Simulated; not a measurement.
# Geometry relaxation of VO2 (part 1 of 3)

The run: geometry relaxation of VO2 (P4₂/mnm, 6 atoms in the cell). Method and program: DFT PBE+U, scalar-relativistic, plane waves, PAW, Ueff = 3.25 eV on V d, spin-polarised.

The structure derives from an entry of the Crystallography Open Database. Figures and captions count atoms from 1; the log counts them from 0 in places.

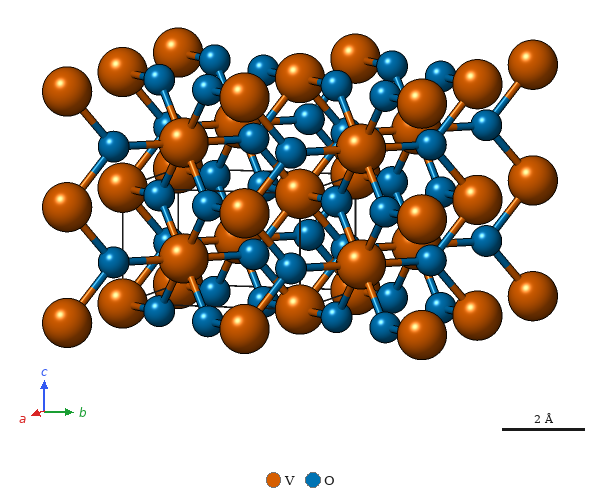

*The structure as given in the input (ball-and-stick view of the cell of the calculation, repeated 2 × 2 × 2, seen slightly off an axis). An atom can appear more than once, as a periodic image.*

Input file:
```yaml
crystal:
  lattice:
    - [4.5697316726, 0.0, 0.0]
    - [0.0, 4.5697316726, 0.0]
    - [0.0, 0.0, 2.8622778105]
  atoms:
    - { symbol: V, position: [0.0, 0.0, 0.0], spin: 0.95 }
    - { symbol: V, position: [0.5, 0.5, 0.5], spin: 0.95 }
    - { symbol: O, position: [0.3001, 0.3001, 0.0] }
    - { symbol: O, position: [0.1999, 0.8001, 0.5] }
    - { symbol: O, position: [0.6999, 0.6999, 0.0] }
    - { symbol: O, position: [0.8001, 0.1999, 0.5] }
basis:
  ecutwfc: 420
  ecutrho_ratio: 4
kpoints:
  mp_grid: { grid: [4, 4, 6] }
hamiltonian:
  xc: pbe
  hubbard: { sites: [{ species: V, l: d, u_eff: 3.25 }] }
scf:
  occupations: { method: gaussian, width: 0.05 }
  lower_state_search: "off"
output:
  forces: true
  stress: true
  eigenvalues: true
  populations: true
magnetization:
  spin_polarized: true
relax:
  f_tol: 0.04
  max_steps: 40
  cell: { stress_tol: 0.4, fix: [volume] }
checkpoint:
  read: start.run
  write: ck
  compress: false
  write_wavefunctions: false
  write_every: 100000
```

Machine: 4 threads of Arm Neoverse V2, 24 GiB of memory available, shared host.

Launch command:
```bash
dft run input.yaml --threads 4 --pin off --max-ram 7168MiB --backend cpu --events-out ev --progress --plain --runs-dir out
```

The program's output:
```
Warning: checkpoint.read: spin seed differs: saved 8c9145bbfae0…, current 8585494e0d2d…; the loaded state replaces the seed-built initial guess (but the starting_ns of a DFT+U solve that opens without the state's occupation matrices), so the run may converge into the producing seed's basin, or, where the symmetry group that follows from this deck's starting moments and starting_ns does not hold the saved magnetisation, lose that magnetisation at its first build. Where atoms have moved since the state was saved, this difference can also decide whether moments are moved with them. A self-consistent run of this deck without the state starts from its starting moments and, under a DFT+U term, its starting_ns
checkpoint.read: the saved state is not known to keep all of this run's symmetry; the run is made under 4 of its 16 symmetry operations, on 42 k-points of its mesh in the place of 24
V: projections on atomic orbitals take those of the free atom [Ne] 3s2 3p6 3d3 4s2, of charge +0.00 (hamiltonian.pseudopotentials.projection_atoms); the dataset's partial waves leave at most 5.8e-7 of an orbital's norm unspanned inside its sphere
O: projections on atomic orbitals take those of the free atom [He] 2s2 2p4, of charge +0.00 (hamiltonian.pseudopotentials.projection_atoms); the dataset's partial waves leave at most 1.9e-8 of an orbital's norm unspanned inside its sphere
Engine: dft, aarch64-unknown-linux-gnu
Pseudopotentials: kind: paw
Pseudopotential: V, paw, valence charge 13, recommended cutoff 420 eV (normal), V.paw
Pseudopotential: O, paw, valence charge 6, recommended cutoff 420 eV (normal), O.paw
Functional definition: PBE
  parameter kappa = 0.804
  parameter beta = 0.06672455060314922
  exchange = pbe_x(kappa = kappa, mu = beta*pi^2/3)
  correlation = pbe_c(beta = beta)
Crystal: 6 atoms, lattice volume = 59.771 Å³
Basis set: ecut = 420 eV, 1161 PW (Γ), exchange–correlation on 64×64×40 points (8 copies of the dense FFT grid, shifted against one another)
Bands: 32, of which v1, the nominal top of the filled ones, is band 25 counted from 1 (24 counted from 0)
Symmetry: 4 space group operations
k-points: 42 of 96
Non-local potential: V, projectors of the file, l = 0: 3, l = 1: 2, l = 2: 3, l = 3: 1
Non-local potential: O, projectors of the file, l = 0: 2, l = 1: 2, l = 2: 1
PAW form: soft (Blöchl's): semilocal exchange-correlation on the pseudo side does not see the compensation charge
PAW one-centre angular grid: V, 590 points (default); XC on 64 Gauss nodes
PAW one-centre angular grid: O, 110 points (default); XC on 64 Gauss nodes
Initial density: read from a saved state, or passed on in memory by an earlier SCF of this step, an earlier step, the calling program or the single point that the run made first
Starting moments: Σ|m| = 1.9 μB on 2 of 6 sites; this step starts from the density that it was given
Initial wavefunctions: pseudopotential atomic-orbital guess
Functional: x = pbe(κ = 0.804, μ = 0.2195149727645171), c = pbe(β = 0.06672455060314922)
iter 1 solved again at ethr=4.43e-8 eV; its pass at ethr=3.10e-3 eV (dr2=2.22e-5 eV) is discarded
SCF iter   1: F=—  HF=-8092.820498 eV  |F-HF|=—  |Δ(HF+E_count)|=         —  Δρ=2.01e-6 (↑2.01e-6 ↓1.85e-6)  dr2=4.18e-10  dr2_m=1.84e-9  M=2.000 μB ∫|m|=2.447 μB  β_m=0.30  ethr=4.43e-8  ⟨swp⟩=3.5  Hψ=17034  notcnv=0
eigensolver tolerance schedule: the retry pair's looser diagonalisation over-reported the residual by 53061.78 of it (diagonalisation noise at 3.15 of the residual, at the tolerance the schedule requests for it); recorded, not acted on — ethr = c·dr2/N_el stays at c = 1.0e-1
preconditioner: auto → Resta (q_TF=auto, 2.648 Å⁻¹)  ε∞=9.5  [insulator: Δε(μ)=0.784 eV  Ē_g=9.612 eV  σ=0.050 eV  W_gap=1.00  n_scr=18 (ndim 8)  ℏωp=28.0 eV  f_vac=0.028  D(μ)=0.00/eV (n_scr^D=0)  ε∞_Penn≈9.5]
spin=Collinear: Resta preconditioning applied to the charge; magnetization (m = ρ↑ − ρ↓) channel mixes plain (no charge-response kernel on spin).
SCF iter   2: F=-8092.820498 eV  HF=-8092.820498 eV  |F-HF|=5.40e-10  |Δ(HF+E_count)|=   1.36e-8  Δρ=1.80e-6 (↑1.80e-6 ↓1.34e-6)  dr2=5.65e-10  dr2_m=1.16e-9  M=2.000 μB ∫|m|=2.447 μB  ethr=1.00e-12  ⟨swp⟩=5.9  Hψ=8973  notcnv=0
SCF 1 converged in 2 iterations: F = -8092.820498 eV  dr2 = 5.65e-10
  greatest PAW one-centre occupation: 1.000 electrons in one spin orbital (limit 2), on the V atom at site 1 (counted from 0), in its partial waves of l = 0
relax step   1: F+E_penalty+E_count = -8092.82049835 eV  Δ(F+E_penalty+E_count) = +0.000e0 eV  max|allowed force component| = 1.775e-1 eV/Å  Δτ_max = 0.0000 Å  P = +6.281 GPa  Ω = 59.771 Å³  fix = [volume]  reactions: volume +6.281 GPa  (2 SCF iters, dr2 threshold 1.00e-7 eV, accepted)
Initial density: handed on by an earlier stage of this run
Initial wavefunctions: those handed on with the density
iter 1 solved again at ethr=1.15e-5 eV; its pass at ethr=3.10e-3 eV (dr2=5.74e-3 eV) is discarded
SCF iter   1: F=—  HF=-8092.932340 eV  |F-HF|=—  |Δ(HF+E_count)|=         —  Δρ=4.06e-3 (↑4.06e-3 ↓2.40e-3)  dr2=6.04e-3  dr2_m=2.82e-3  M=2.000 μB ∫|m|=2.461 μB  β_m=0.30  ethr=1.15e-5  ⟨swp⟩=2.0  Hψ=15462  notcnv=0
preconditioner: auto → Resta (q_TF=auto, 2.648 Å⁻¹)  ε∞=9.5  [insulator: Δε(μ)=0.917 eV  Ē_g=9.601 eV  σ=0.050 eV  W_gap=1.00  n_scr=18 (ndim 8)  ℏωp=28.0 eV  f_vac=0.016  D(μ)=0.00/eV (n_scr^D=0)  ε∞_Penn≈9.5]
spin=Collinear: Resta preconditioning applied to the charge; magnetization (m = ρ↑ − ρ↓) channel mixes plain (no charge-response kernel on spin).
SCF iter   2: F=—  HF=-8092.936538 eV  |F-HF|=—  |Δ(HF+E_count)|=   4.20e-3  Δρ=3.06e-3 (↑3.06e-3 ↓1.68e-3)  dr2=3.25e-3  dr2_m=1.59e-3  M=2.000 μB ∫|m|=2.462 μB  β_m=0.65  ethr=1.15e-5  ⟨swp⟩=1.4  Hψ=2735  notcnv=0
SCF iter   3: F=—  HF=-8092.942840 eV  |F-HF|=—  |Δ(HF+E_count)|=   6.30e-3  Δρ=1.10e-3 (↑1.10e-3 ↓7.38e-4)  dr2=1.65e-3  dr2_m=7.43e-5  M=2.000 μB ∫|m|=2.460 μB  β_m=0.57  ethr=6.50e-6  ⟨swp⟩=2.0  Hψ=5026  notcnv=0
SCF iter   4: F=—  HF=-8092.942713 eV  |F-HF|=—  |Δ(HF+E_count)|=   1.27e-4  Δρ=4.35e-4 (↑4.35e-4 ↓2.84e-4)  dr2=5.86e-5  dr2_m=3.93e-5  M=2.000 μB ∫|m|=2.463 μB  β_m=0.78  ethr=3.30e-6  ⟨swp⟩=2.2  Hψ=3760  notcnv=0
SCF iter   5: F=—  HF=-8092.942809 eV  |F-HF|=—  |Δ(HF+E_count)|=   9.58e-5  Δρ=7.40e-5 (↑7.40e-5 ↓4.69e-5)  dr2=3.74e-6  dr2_m=8.75e-7  M=2.000 μB ∫|m|=2.462 μB  β_m=0.89  ethr=1.17e-7  ⟨swp⟩=2.0  Hψ=4416  notcnv=0
SCF iter   6: F=-8092.942814 eV  HF=-8092.942814 eV  |F-HF|=2.92e-8  |Δ(HF+E_count)|=   4.65e-6  Δρ=1.47e-5 (↑1.47e-5 ↓1.26e-5)  dr2=2.99e-7  dr2_m=1.37e-8  M=2.000 μB ∫|m|=2.462 μB  ethr=1.20e-9  ⟨swp⟩=5.5  Hψ=10497  notcnv=0
SCF 2 converged in 6 iterations: F = -8092.942814 eV  dr2 = 2.99e-7
relax step   2: F+E_penalty+E_count = -8092.94281369 eV  Δ(F+E_penalty+E_count) = -1.223e-1 eV  max|allowed force component| = 3.183e-1 eV/Å  Δτ_max = 0.0179 Å  P = +5.223 GPa  Ω = 59.771 Å³  energy of the carried Pulay correction = +6.347e-16 eV  fix = [volume]  reactions: volume +5.223 GPa  (6 SCF iters, dr2 threshold 6.00e-7 eV, accepted)
Basis set: ecut = 420 eV, 1179 PW (Γ), exchange–correlation on 64×64×40 points (8 copies of the dense FFT grid, shifted against one another)
iter 1 solved again at ethr=2.05e-5 eV; its pass at ethr=3.10e-3 eV (dr2=1.02e-2 eV) is discarded
SCF iter   1: F=—  HF=-8092.981873 eV  |F-HF|=—  |Δ(HF+E_count)|=         —  Δρ=2.32e-3 (↑2.32e-3 ↓2.32e-3)  dr2=1.01e-2  dr2_m=3.80e-4  M=2.000 μB ∫|m|=2.471 μB  β_m=0.30  ethr=2.05e-5  ⟨swp⟩=1.1  Hψ=13895  notcnv=0
preconditioner: auto → Resta (q_TF=auto, 2.648 Å⁻¹)  ε∞=9.5  [insulator: Δε(μ)=0.930 eV  Ē_g=9.584 eV  σ=0.050 eV  W_gap=1.00  n_scr=18 (ndim 8)  ℏωp=28.0 eV  f_vac=0.011  D(μ)=0.00/eV (n_scr^D=0)  ε∞_Penn≈9.5]
spin=Collinear: Resta preconditioning applied to the charge; magnetization (m = ρ↑ − ρ↓) channel mixes plain (no charge-response kernel on spin).
SCF iter   2: F=—  HF=-8092.980909 eV  |F-HF|=—  |Δ(HF+E_count)|=   9.63e-4  Δρ=1.69e-3 (↑1.69e-3 ↓1.69e-3)  dr2=5.71e-3  dr2_m=1.98e-4  M=2.000 μB ∫|m|=2.472 μB  β_m=0.65  ethr=2.02e-5  ⟨swp⟩=1.0  Hψ=2688  notcnv=0
SCF iter   3: F=—  HF=-8092.979499 eV  |F-HF|=—  |Δ(HF+E_count)|=   1.41e-3  Δρ=2.51e-4 (↑2.51e-4 ↓2.30e-4)  dr2=9.62e-5  dr2_m=2.05e-6  M=2.000 μB ∫|m|=2.475 μB  β_m=0.81  ethr=1.14e-5  ⟨swp⟩=2.0  Hψ=4034  notcnv=0
SCF iter   4: F=—  HF=-8092.979531 eV  |F-HF|=—  |Δ(HF+E_count)|=   3.16e-5  Δρ=2.63e-4 (↑2.63e-4 ↓2.25e-4)  dr2=1.33e-4  dr2_m=4.88e-7  M=2.000 μB ∫|m|=2.474 μB  β_m=0.81  ethr=1.92e-7  ⟨swp⟩=2.0  Hψ=4444  notcnv=0
SCF iter   5: F=—  HF=-8092.979513 eV  |F-HF|=—  |Δ(HF+E_count)|=   1.79e-5  Δρ=6.68e-5 (↑6.68e-5 ↓4.67e-5)  dr2=6.55e-6  dr2_m=1.45e-7  M=2.000 μB ∫|m|=2.475 μB  β_m=0.86  ethr=1.92e-7  ⟨swp⟩=2.2  Hψ=4005  notcnv=0
SCF iter   6: F=-8092.979514 eV  HF=-8092.979514 eV  |F-HF|=1.92e-7  |Δ(HF+E_count)|=   8.30e-7  Δρ=1.61e-5 (↑1.61e-5 ↓1.07e-5)  dr2=4.33e-7  dr2_m=1.59e-8  M=2.000 μB ∫|m|=2.476 μB  ethr=1.20e-9  ⟨swp⟩=2.6  Hψ=9353  notcnv=0
the search or the solves at the SCF's close seem to have found levels that the self-consistency loop had missed (the run counts 5). By its estimate they hold under 1e-12 electrons; where the run keeps them, the occupations were computed again with them
SCF 3 converged in 6 iterations: F = -8092.979514 eV  dr2 = 4.33e-7
relax step   3: F+E_penalty+E_count = -8092.97951377 eV  Δ(F+E_penalty+E_count) = -3.670e-2 eV  max|allowed force component| = 1.298e-1 eV/Å  Δτ_max = 0.0147 Å  P = +4.167 GPa  Ω = 59.771 Å³  energy of the carried Pulay correction = +7.723e-15 eV  fix = [volume]  reactions: volume +4.167 GPa  (6 SCF iters, dr2 threshold 6.00e-7 eV, accepted)
iter 1 solved again at ethr=4.45e-6 eV; its pass at ethr=3.10e-3 eV (dr2=2.23e-3 eV) is discarded
SCF iter   1: F=—  HF=-8092.984966 eV  |F-HF|=—  |Δ(HF+E_count)|=         —  Δρ=1.17e-3 (↑1.05e-3 ↓1.17e-3)  dr2=2.51e-3  dr2_m=4.23e-5  M=2.000 μB ∫|m|=2.479 μB  β_m=0.30  ethr=4.45e-6  ⟨swp⟩=2.1  Hψ=12913  notcnv=0
preconditioner: auto → Resta (q_TF=auto, 2.648 Å⁻¹)  ε∞=9.5  [insulator: Δε(μ)=0.921 eV  Ē_g=9.580 eV  σ=0.050 eV  W_gap=1.00  n_scr=18 (ndim 8)  ℏωp=28.0 eV  f_vac=0.009  D(μ)=0.00/eV (n_scr^D=0)  ε∞_Penn≈9.5]
spin=Collinear: Resta preconditioning applied to the charge; magnetization (m = ρ↑ − ρ↓) channel mixes plain (no charge-response kernel on spin).
SCF iter   2: F=—  HF=-8092.984695 eV  |F-HF|=—  |Δ(HF+E_count)|=   2.70e-4  Δρ=8.59e-4 (↑7.67e-4 ↓8.59e-4)  dr2=1.41e-3  dr2_m=2.30e-5  M=2.000 μB ∫|m|=2.479 μB  β_m=0.65  ethr=4.45e-6  ⟨swp⟩=1.0  Hψ=2688  notcnv=0
SCF iter   3: F=—  HF=-8092.984409 eV  |F-HF|=—  |Δ(HF+E_count)|=   2.86e-4  Δρ=5.45e-4 (↑5.45e-4 ↓4.02e-4)  dr2=4.82e-4  dr2_m=3.86e-6  M=2.000 μB ∫|m|=2.482 μB  β_m=0.51  ethr=2.82e-6  ⟨swp⟩=2.0  Hψ=4065  notcnv=0
SCF iter   4: F=—  HF=-8092.984328 eV  |F-HF|=—  |Δ(HF+E_count)|=   8.13e-5  Δρ=1.17e-4 (↑1.17e-4 ↓1.04e-4)  dr2=1.34e-5  dr2_m=6.45e-7  M=2.000 μB ∫|m|=2.481 μB  β_m=0.76  ethr=9.64e-7  ⟨swp⟩=2.3  Hψ=3627  notcnv=0
SCF iter   5: F=—  HF=-8092.984334 eV  |F-HF|=—  |Δ(HF+E_count)|=   6.54e-6  Δρ=4.09e-5 (↑4.09e-5 ↓3.97e-5)  dr2=3.12e-6  dr2_m=6.48e-8  M=2.000 μB ∫|m|=2.481 μB  β_m=0.88  ethr=2.68e-8  ⟨swp⟩=2.4  Hψ=4446  notcnv=0
SCF iter   6: F=-8092.984335 eV  HF=-8092.984335 eV  |F-HF|=5.01e-8  |Δ(HF+E_count)|=   2.51e-7  Δρ=1.02e-5 (↑1.02e-5 ↓5.75e-6)  dr2=1.03e-7  dr2_m=1.16e-8  M=2.000 μB ∫|m|=2.481 μB  ethr=1.20e-9  ⟨swp⟩=2.7  Hψ=8823  notcnv=0
SCF 4 converged in 6 iterations: F = -8092.984335 eV  dr2 = 1.03e-7
relax step   4: F+E_penalty+E_count = -8092.98433465 eV  Δ(F+E_penalty+E_count) = -4.821e-3 eV  max|allowed force component| = 6.566e-3 eV/Å  Δτ_max = 0.0108 Å  P = +3.931 GPa  Ω = 59.771 Å³  energy of the carried Pulay correction = +1.291e-14 eV  fix = [volume]  reactions: volume +3.931 GPa  (6 SCF iters, dr2 threshold 6.00e-7 eV, accepted)
Basis set: ecut = 420 eV, 1179 PW (Γ), exchange–correlation on 60×60×48 points (8 copies of the dense FFT grid, shifted against one another)
Initial wavefunctions: pseudopotential atomic-orbital guess (no wavefunctions were taken with the density)
iter 1 solved again at ethr=1.02e-7 eV; its pass at ethr=3.10e-3 eV (dr2=5.08e-5 eV) is discarded
SCF iter   1: F=—  HF=-8092.993151 eV  |F-HF|=—  |Δ(HF+E_count)|=         —  Δρ=2.93e-4 (↑2.93e-4 ↓2.83e-4)  dr2=2.24e-5  dr2_m=5.09e-7  M=2.000 μB ∫|m|=2.481 μB  β_m=0.30  ethr=1.02e-7  ⟨swp⟩=3.0  Hψ=16737  notcnv=0
preconditioner: auto → Resta (q_TF=auto, 2.648 Å⁻¹)  ε∞=9.5  [insulator: Δε(μ)=0.913 eV  Ē_g=9.582 eV  σ=0.050 eV  W_gap=1.00  n_scr=18 (ndim 8)  ℏωp=28.0 eV  f_vac=0.009  D(μ)=0.00/eV (n_scr^D=0)  ε∞_Penn≈9.5]
spin=Collinear: Resta preconditioning applied to the charge; magnetization (m = ρ↑ − ρ↓) channel mixes plain (no charge-response kernel on spin).
SCF iter   2: F=—  HF=-8092.993265 eV  |F-HF|=—  |Δ(HF+E_count)|=   1.14e-4  Δρ=2.08e-4 (↑2.08e-4 ↓2.01e-4)  dr2=1.09e-5  dr2_m=2.61e-7  M=2.000 μB ∫|m|=2.482 μB  β_m=0.64  ethr=4.49e-8  ⟨swp⟩=1.0  Hψ=2688  notcnv=0
SCF iter   3: F=—  HF=-8092.993382 eV  |F-HF|=—  |Δ(HF+E_count)|=   1.17e-4  Δρ=3.36e-5 (↑3.36e-5 ↓3.04e-5)  dr2=1.78e-6  dr2_m=4.11e-9  M=2.000 μB ∫|m|=2.482 μB  β_m=0.53  ethr=2.18e-8  ⟨swp⟩=2.0  Hψ=4086  notcnv=0
SCF iter   4: F=—  HF=-8092.993383 eV  |F-HF|=—  |Δ(HF+E_count)|=   1.15e-6  Δρ=9.15e-6 (↑9.15e-6 ↓6.92e-6)  dr2=5.96e-8  dr2_m=3.21e-9  M=2.000 μB ∫|m|=2.482 μB  β_m=0.62  ethr=3.55e-9  ⟨swp⟩=2.3  Hψ=3779  notcnv=0
SCF iter   5: F=—  HF=-8092.993383 eV  |F-HF|=—  |Δ(HF+E_count)|=   7.39e-8  Δρ=3.33e-6 (↑3.33e-6 ↓1.88e-6)  dr2=6.01e-9  dr2_m=1.18e-9  M=2.000 μB ∫|m|=2.482 μB  β_m=0.81  ethr=1.19e-10  ⟨swp⟩=2.0  Hψ=4103  notcnv=0
SCF iter   6: F=-8092.993383 eV  HF=-8092.993383 eV  |F-HF|=3.21e-10  |Δ(HF+E_count)|=   1.14e-8  Δρ=9.91e-7 (↑9.91e-7 ↓3.63e-7)  dr2=5.62e-10  dr2_m=1.56e-10  M=2.000 μB ∫|m|=2.482 μB  ethr=7.68e-12  ⟨swp⟩=4.0  Hψ=7575  notcnv=0
SCF 5 converged in 6 iterations: F = -8092.993383 eV  dr2 = 5.62e-10
relax step   5: F+E_penalty+E_count = -8092.99338335 eV  Δ(F+E_penalty+E_count) = -9.049e-3 eV  max|allowed force component| = 6.343e-3 eV/Å  Δτ_max = 0.0000 Å  P = +4.142 GPa  Ω = 59.771 Å³  fix = [volume]  reactions: volume +4.142 GPa  stress off target by 7.46e-1 GPa on what of the cell is left free  SCF on the basis re-selected at this cell (its energy is not comparable with the rows above)  (6 SCF iters)
basis re-selected at this cell: Δ(F+E_penalty+E_count) = -9.049e-3 eV, ΔP = +0.210 GPa vs the last step (what re-selecting the basis moved, of the pressure what is left beyond the Pulay correction that the steps carried, after the strain that the cell walked since its last selection, with what the two solves' SCF thresholds leave and, on support functions, any second-order correction that the steps lacked; it is no measure of the basis error at this ecutwfc). The dense FFT grid was sized anew with the basis: this SCF ran on 30×30×24 points, the steps before it on 32×32×20, so part of this shift can come from that change (see relax.cell in the input reference). This SCF's stress stands 7.46e-1 GPa from its target on what of the cell is left free (relax.cell.stress_tol is 4.00e-1 GPa) and its largest allowed force component is 6.34e-3 eV/Å (relax.f_tol is 4.00e-2 eV/Å): not within both, so this SCF does not close the relaxation
iter 1 solved again at ethr=2.36e-7 eV; its pass at ethr=3.10e-3 eV (dr2=1.18e-4 eV) is discarded
```

The PBE+U fixed-volume relaxation behind this (6 atoms in its input) took 18 s of wall time on 4 threads of Arm Neoverse V2. The machine was shared, so the time is rough. The program was a development build.
